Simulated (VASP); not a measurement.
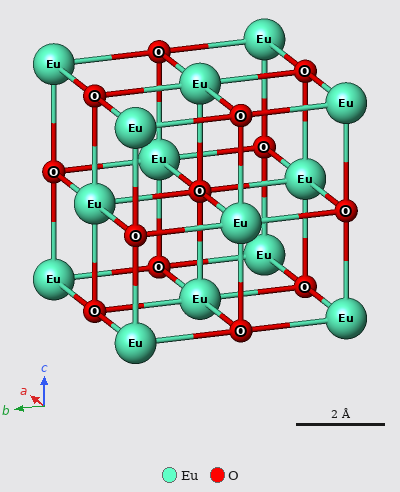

The input geometry (ball-and-stick view of the cell 4 times as large as that of the calculation, set on its symmetry axes, seen at an oblique angle).

# EuO: single-point calculation (part 1 of 2)

EuO (Fm-3m, 2 atoms in the cell), computed with Kohn-Sham DFT of a periodic cell, PBE, DFT+U, VASP PAW PBE potentials, recommended, spin-polarised (VASP 6.6.1).

The structure derives from an entry of the Crystallography Open Database.

## OSZICAR
```
N       E                     dE             d eps       ncg     rms          rms(c)
DAV:   1     0.151017495420E+03    0.15102E+03   -0.89925E+03  1988   0.504E+03
DAV:   2     0.228456940211E+01   -0.14873E+03   -0.12974E+03  1936   0.426E+02
DAV:   3    -0.139952463553E+02   -0.16280E+02   -0.15948E+02  1942   0.112E+02
DAV:   4    -0.163989886775E+02   -0.24037E+01   -0.23863E+01  2672   0.255E+01
DAV:   5    -0.164552086759E+02   -0.56220E-01   -0.56163E-01  2126   0.599E+00    0.304E+01
DAV:   6    -0.214173737352E+02   -0.49622E+01   -0.11104E+01  2126   0.568E+01    0.226E+01
DAV:   7    -0.210373906589E+02    0.37998E+00   -0.33498E+00  2068   0.983E+01    0.142E+01
DAV:   8    -0.211098731763E+02   -0.72483E-01   -0.58169E-01  2094   0.688E+00    0.103E+01
DAV:   9    -0.211189000632E+02   -0.90269E-02   -0.50664E-02  2588   0.172E+00    0.489E+00
DAV:  10    -0.211268989741E+02   -0.79989E-02   -0.22828E-02  2220   0.323E+00    0.182E+00
DAV:  11    -0.211283973087E+02   -0.14983E-02   -0.45206E-03  2170   0.121E+00    0.954E-01
DAV:  12    -0.211286372517E+02   -0.23994E-03   -0.46424E-04  2306   0.236E-01    0.467E-01
DAV:  13    -0.211287792613E+02   -0.14201E-03   -0.13161E-04  2128   0.121E-01    0.171E-01
DAV:  14    -0.211288155225E+02   -0.36261E-04   -0.60742E-05  2322   0.128E-01    0.220E-01
DAV:  15    -0.211288198623E+02   -0.43398E-05   -0.37030E-06  2016   0.289E-02    0.151E-01
DAV:  16    -0.211288249779E+02   -0.51156E-05   -0.17921E-05  1922   0.673E-02    0.426E-02
DAV:  17    -0.211288250526E+02   -0.74730E-07   -0.56393E-07  1568   0.133E-02
   1 F= -.21128825E+02 E0= -.21128217E+02  d E =-.121534E-02  mag=     7.0000
```

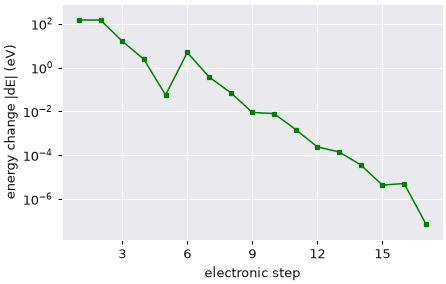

Convergence of the self-consistent field: energy change |dE| against the electronic step. It takes 17 electronic steps. The density is held fixed in the first few steps, and dE rises again when its update begins.

## Parts of OUTCAR
```
SYSTEM = EuO
   EDIFF = 1E-6
   ENCUT = 520
   GGA = PE
   ISIF = 2
   ISMEAR = 0
   ISPIN = 2
   LASPH = .TRUE.
   LORBIT = 11
   LREAL = .FALSE.
   NELM = 150
   PREC = Accurate

 ion  position               nearest neighbor table
   1  0.000  0.000  0.000-   2 2.57   2 2.57   2 2.57   2 2.57   2 2.57   2 2.57
   2  0.500  0.500  0.500-   1 2.57   1 2.57   1 2.57   1 2.57   1 2.57   1 2.57

  LATTYP: Found a face centered cubic cell.
 ALAT       =     5.1439000000

  Lattice vectors:

 A1 = (   0.0000000000,   2.5719500000,   2.5719500000)
 A2 = (   2.5719500000,   0.0000000000,   2.5719500000)
 A3 = (   2.5719500000,   2.5719500000,   0.0000000000)

Analysis of symmetry for initial positions (statically):
=====================================================================
 Subroutine PRICEL returns:
 Original cell was already a primitive cell.

 Routine SETGRP: Setting up the symmetry group for a
 face centered cubic supercell.

 Subroutine GETGRP returns: Found 48 space group operations
 (whereof 48 operations were pure point group operations)
 out of a pool of 48 trial point group operations.

The static configuration has the point symmetry O_h .

Analysis of symmetry for dynamics (positions and initial velocities):
=====================================================================
 Subroutine PRICEL returns:
 Original cell was already a primitive cell.

 Routine SETGRP: Setting up the symmetry group for a
 face centered cubic supercell.

 Subroutine GETGRP returns: Found 48 space group operations
 (whereof 48 operations were pure point group operations)
 out of a pool of 48 trial point group operations.

The dynamic configuration has the point symmetry O_h .

Analysis of structural, dynamic, and magnetic symmetry:
=====================================================================
 Subroutine PRICEL returns:
 Original cell was already a primitive cell.

 Routine SETGRP: Setting up the symmetry group for a
 face centered cubic supercell.

 Subroutine GETGRP returns: Found 48 space group operations
 (whereof 48 operations were pure point group operations)
 out of a pool of 48 trial point group operations.

The overall configuration has the point symmetry O_h .

 Subroutine INISYM returns: Found 48 space group operations
 (whereof 48 operations are pure point group operations),
 and found     1 'primitive' translations

----------------------------------------------------------------------------------------

                                     Primitive cell

  volume of cell :      34.0265

  direct lattice vectors                    reciprocal lattice vectors
     0.000000000  2.571950000  2.571950000    -0.194405023  0.194405023  0.194405023
     2.571950000  0.000000000  2.571950000     0.194405023 -0.194405023  0.194405023
     2.571950000  2.571950000  0.000000000     0.194405023  0.194405023 -0.194405023

  length of vectors
     3.637286572  3.637286572  3.637286572     0.336719378  0.336719378  0.336719378

  position of ions in fractional coordinates (direct lattice)
     0.000000000  0.000000000  0.000000000
     0.500000000  0.500000000  0.500000000

  ion indices of the primitive-cell ions
   primitive index   ion index
                 1           1
                 2           2

----------------------------------------------------------------------------------------

 KPOINTS: k-points

Automatic generation of k-mesh.
 Grid dimensions read from file:
 generate k-points for:    6    6    6

 Generating k-lattice:

  Cartesian coordinates                     Fractional coordinates (reciprocal lattice)
    -0.032400837  0.032400837  0.032400837     0.166666667  0.000000000  0.000000000
     0.032400837 -0.032400837  0.032400837     0.000000000  0.166666667  0.000000000
     0.032400837  0.032400837 -0.032400837     0.000000000  0.000000000  0.166666667

  Length of vectors
     0.056119896  0.056119896  0.056119896

  Shift w.r.t. Gamma in fractional coordinates (k-lattice)
     0.000000000  0.000000000  0.000000000

 Subroutine IBZKPT returns following result:
 ===========================================

 Found     16 irreducible k-points:

 Following reciprocal coordinates:
            Coordinates               Weight
  0.000000  0.000000  0.000000      1.000000
  0.166667  0.000000  0.000000      8.000000
  0.333333  0.000000  0.000000      8.000000
  0.500000  0.000000  0.000000      4.000000
  0.166667  0.166667  0.000000      6.000000
  0.333333  0.166667  0.000000     24.000000
  0.500000  0.166667  0.000000     24.000000
 -0.333333  0.166667  0.000000     24.000000
 -0.166667  0.166667  0.000000     12.000000
  0.333333  0.333333  0.000000      6.000000
  0.500000  0.333333  0.000000     24.000000
 -0.333333  0.333333  0.000000     12.000000
  0.500000  0.500000  0.000000      3.000000
  0.500000  0.333333  0.166667     24.000000
 -0.333333  0.333333  0.166667     24.000000
 -0.333333  0.500000  0.166667     12.000000
   k-points           NKPTS =     16   k-points in BZ     NKDIM =     16   number of bands    NBANDS=     22
   number of dos      NEDOS =    301   number of ions     NIONS =      2
   total plane-waves  NPLWV =  21952
   dimension x,y,z NGX =    28 NGY =   28 NGZ =   28
   dimension x,y,z NGXF=    56 NGYF=   56 NGZF=   56
   ions per type =               1   1
   NGX,Y,Z   is equivalent  to a cutoff of  12.80, 12.80, 12.80 a.u.
   NGXF,Y,Z  is equivalent  to a cutoff of  25.60, 25.60, 25.60 a.u.
 SYSTEM =  EuO
   PREC   = accura    normal or accurate (medium, high low for compatibility)
   ISTART =      0    job   : 0-new  1-cont  2-samecut
   ICHARG =      2    charge: 1-file 2-atom 10-const
   ISPIN  =      2    spin polarized calculation?
   LNONCOLLINEAR =      F non collinear calculations
   LSORBIT =      F    spin-orbit coupling
   LASPH  =      T    aspherical Exc in radial PAW
   ENCUT  =  520.0 eV  38.22 Ry    6.18 a.u.   6.76  6.76  6.76*2*pi/ulx,y,z
   NELM   =    150;   NELMIN=  2; NELMDL= -5     # of ELM steps
   EDIFF  = 0.1E-05   stopping-criterion for ELM
   LREAL  =      F    real-space projection
   EDIFFG = 0.1E-04   stopping-criterion for IOM
   NSW    =      0    number of steps for IOM
   IBRION =     -1    ionic relax: 0-MD 1-quasi-New 2-CG
   NFREE  =      0    steps in history (QN), initial steepest desc. (CG)
   ISIF   =      2    stress and relaxation
   ISYM   =      2    0-nonsym 1-usesym 2-fastsym
   POTIM  = 0.5000    time-step for ionic-motion
   TEBEG  =    0.0;   TEEND  =   0.0 temperature during run
   PSTRESS=    0.0 pullay stress
   NELECT =      23.0000    total number of electrons
   NUPDOWN=      -1.0000    fix difference up-down
   EMIN   =  10.00;   EMAX   =-10.00  energy-range for DOS
   EFERMI =   0.00;   METHOD = LEGACY
   ISMEAR =     0;   SIGMA  =   0.10  broadening in eV -4-tet -1-fermi 0-gaus
   EFERMI_NEDOS =   21; number of points for ismear=-14 and -15
   IALGO  =     38    algorithm
   IMIX   =      4    mixing-type and parameters
     AMIX     =   0.40;   BMIX     =  1.00
     AMIX_MAG =   1.60;   BMIX_MAG =  1.00
  volume/ion in A,a.u.               =      17.01       114.81
  Fermi-wavevector in a.u.,A,eV,Ry     =   1.436740  2.715045 28.085452  2.064223
  Thomas-Fermi vector in A             =   2.555895
   LORBIT       =     11    0 simple, 1 ext, 2 COOP (PROOUT), +10 PAW based schemes
 LDA+U is selected, type is set to LDAUTYPE =  2
   angular momentum for each species LDAUL =     3   -1
   U (eV)           for each species LDAUU =   6.0  0.0
   J (eV)           for each species LDAUJ =   0.0  0.0
   GGA     = PE    functional components
   LHFCALC =     F    Hartree Fock is set to
   AEXX    =    0.0000 exact exchange contribution
   IVDW    =     0    specifies the selected vdW correction
   LEPSILON=     F    determine dielectric tensor
   LRPA    =     F    only Hartree local field effects (RPA)
 spin polarized calculation
 Gauss-broadening in eV      SIGMA  =   0.10
  energy-cutoff  :      520.00
  volume of cell :       34.03
 maximum number of plane-waves:       941
   NGX = 13   NGY = 13   NGZ = 13

atom =   1  type =  1  l = 3

 onsite density matrix

spin component  1

  0.9732 -0.0000 -0.0018 -0.0000  0.0000  0.0000 -0.0000
 -0.0000  0.9630 -0.0000  0.0000  0.0000 -0.0000  0.0000
 -0.0018 -0.0000  0.9741  0.0000 -0.0000  0.0000  0.0000
 -0.0000  0.0000  0.0000  0.9717 -0.0000 -0.0000 -0.0000
  0.0000  0.0000 -0.0000 -0.0000  0.9741 -0.0000  0.0018
  0.0000 -0.0000  0.0000 -0.0000 -0.0000  0.9756 -0.0000
 -0.0000  0.0000  0.0000 -0.0000  0.0018 -0.0000  0.9732

spin component  2

  0.0033  0.0000  0.0016 -0.0000  0.0000 -0.0000  0.0000
  0.0000  0.0000  0.0000  0.0000 -0.0000 -0.0000  0.0000
  0.0016  0.0000  0.0025  0.0000 -0.0000  0.0000 -0.0000
 -0.0000  0.0000  0.0000  0.0045  0.0000 -0.0000 -0.0000
  0.0000 -0.0000 -0.0000  0.0000  0.0025 -0.0000 -0.0016
 -0.0000 -0.0000  0.0000 -0.0000 -0.0000  0.0013 -0.0000
  0.0000  0.0000 -0.0000 -0.0000 -0.0016 -0.0000  0.0033

 occupancies and eigenvectors

  o =  0.0000  v =  0.0000  0.0000  0.0000  0.0000  0.0000  0.0000  0.0000  0.0000  1.0000 -0.0000 -0.0000 -0.0000  0.0000 -0.0000      0.0000  0.0000  0.0000  0.0000  0.0000  0.0000  0.0000  0.0000  0.0000  0.0000  0.0000  0.0000  0.0000  0.0000
  o =  0.0013  v =  0.0000  0.0000  0.0000  0.0000  0.0000  0.0000  0.0000 -0.0003  0.0000  0.0004 -0.0000 -0.0011 -1.0000 -0.0009      0.0000  0.0000  0.0000  0.0000  0.0000  0.0000  0.0000  0.0000  0.0000  0.0000  0.0000  0.0000  0.0000  0.0000
  o =  0.0013  v =  0.0000  0.0000  0.0000  0.0000  0.0000  0.0000  0.0000 -0.6124  0.0000  0.7906 -0.0000  0.0024  0.0005  0.0018      0.0000  0.0000  0.0000  0.0000  0.0000  0.0000  0.0000  0.0000  0.0000  0.0000  0.0000  0.0000  0.0000  0.0000
  o =  0.0013  v =  0.0000  0.0000  0.0000  0.0000  0.0000  0.0000  0.0000 -0.0018 -0.0000  0.0024 -0.0000 -0.7906  0.0014 -0.6124      0.0000  0.0000  0.0000  0.0000  0.0000  0.0000  0.0000  0.0000  0.0000  0.0000  0.0000  0.0000  0.0000  0.0000
  o =  0.0045  v =  0.0000  0.0000  0.0000  0.0000  0.0000  0.0000  0.0000  0.0003  0.0000  0.0003  1.0000 -0.0008 -0.0000  0.0011      0.0000  0.0000  0.0000  0.0000  0.0000  0.0000  0.0000  0.0000  0.0000  0.0000  0.0000  0.0000  0.0000  0.0000
  o =  0.0045  v =  0.0000  0.0000  0.0000  0.0000  0.0000  0.0000  0.0000 -0.7906 -0.0000 -0.6124  0.0004  0.0001 -0.0000 -0.0001      0.0000  0.0000  0.0000  0.0000  0.0000  0.0000  0.0000  0.0000  0.0000  0.0000  0.0000  0.0000  0.0000  0.0000
  o =  0.0045  v =  0.0000  0.0000  0.0000  0.0000  0.0000  0.0000  0.0000  0.0001 -0.0000  0.0001  0.0013  0.6124 -0.0000 -0.7906      0.0000  0.0000  0.0000  0.0000  0.0000  0.0000  0.0000  0.0000  0.0000  0.0000  0.0000  0.0000  0.0000  0.0000
  o =  0.9630  v =  0.0000  1.0000 -0.0000 -0.0000 -0.0000  0.0000 -0.0000  0.0000  0.0000  0.0000  0.0000  0.0000  0.0000  0.0000      0.0000  0.0000  0.0000  0.0000  0.0000  0.0000  0.0000  0.0000  0.0000  0.0000  0.0000  0.0000  0.0000  0.0000
  o =  0.9717  v = -0.0041  0.0000 -0.0032  1.0000  0.0046  0.0000 -0.0060  0.0000  0.0000  0.0000  0.0000  0.0000  0.0000  0.0000      0.0000  0.0000  0.0000  0.0000  0.0000  0.0000  0.0000  0.0000  0.0000  0.0000  0.0000  0.0000  0.0000  0.0000
  o =  0.9717  v =  0.7906  0.0000  0.6124  0.0052 -0.0008  0.0000  0.0010  0.0000  0.0000  0.0000  0.0000  0.0000  0.0000  0.0000      0.0000  0.0000  0.0000  0.0000  0.0000  0.0000  0.0000  0.0000  0.0000  0.0000  0.0000  0.0000  0.0000  0.0000
  o =  0.9717  v = -0.0010  0.0000 -0.0008  0.0076 -0.6124 -0.0000  0.7905  0.0000  0.0000  0.0000  0.0000  0.0000  0.0000  0.0000      0.0000  0.0000  0.0000  0.0000  0.0000  0.0000  0.0000  0.0000  0.0000  0.0000  0.0000  0.0000  0.0000  0.0000
  o =  0.9756  v = -0.0003  0.0000  0.0004  0.0000 -0.0609 -0.9970 -0.0471  0.0000  0.0000  0.0000  0.0000  0.0000  0.0000  0.0000      0.0000  0.0000  0.0000  0.0000  0.0000  0.0000  0.0000  0.0000  0.0000  0.0000  0.0000  0.0000  0.0000  0.0000
  o =  0.9756  v = -0.6124  0.0000  0.7906  0.0000 -0.0009  0.0005 -0.0007  0.0000  0.0000  0.0000  0.0000  0.0000  0.0000  0.0000      0.0000  0.0000  0.0000  0.0000  0.0000  0.0000  0.0000  0.0000  0.0000  0.0000  0.0000  0.0000  0.0000  0.0000
  o =  0.9756  v =  0.0007 -0.0000 -0.0010 -0.0000 -0.7882  0.0770 -0.6106  0.0000  0.0000  0.0000  0.0000  0.0000  0.0000  0.0000      0.0000  0.0000  0.0000  0.0000  0.0000  0.0000  0.0000  0.0000  0.0000  0.0000  0.0000  0.0000  0.0000  0.0000

 number of electron      22.9999993 magnetization       6.9999994
```

Run time: the PBE+U single point behind this (2 atoms in its input) took 32 s on one MPI rank of Intel Xeon Platinum 8488C (Sapphire Rapids). Command: `mpirun -np 1 vasp_std > vasp.out`. The host was shared, so the time is rough.
